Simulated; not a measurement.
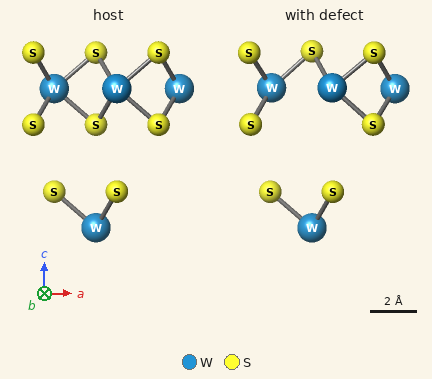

Left: perfect WS$_{2}$. Right: the same region with one point defect, after relaxing the atoms in a supercell of 42 sites. Style: ball-and-stick. Shown: the atoms within 4.6 Å of one point, in a slice 3.4 Å thick across the line of sight, along the b axis.

Computed with DFT PBE+D3(BJ), scalar-relativistic, plane waves, PAW. (plane-wave cutoff 420 eV; k-point mesh 2 × 2 × 2; occupations gaussian; smearing width 0.01 eV; collinear spin) The cell is small and the k-mesh coarse, so the numbers are rough. A uniform background neutralises the charged cell. The axes drawn are those of the host's conventional cell.

Which defect is it?

Answer. A sulfur atom is taken out (a vacancy).

The charge state of the cell is +1.

How does the lattice respond?

Answer. Around the empty S site the host had 3 W at 2.41 Å; after relaxation the nearest atoms are 3 W at 2.39 Å. Of the host's atoms, a sulfur atom moves furthest from its site, by 0.08 Å.

Wall-clock times, where recorded: PBE+D3(BJ) single point (42 atoms), 20 s on 4 threads of Arm Neoverse V1; PBE+D3(BJ) relaxation (41 atoms), 2.9 min on 4 threads of Arm Neoverse V2. The times give a sense of scale, and aren't a controlled comparison. The machines were shared, and the program was a development build.
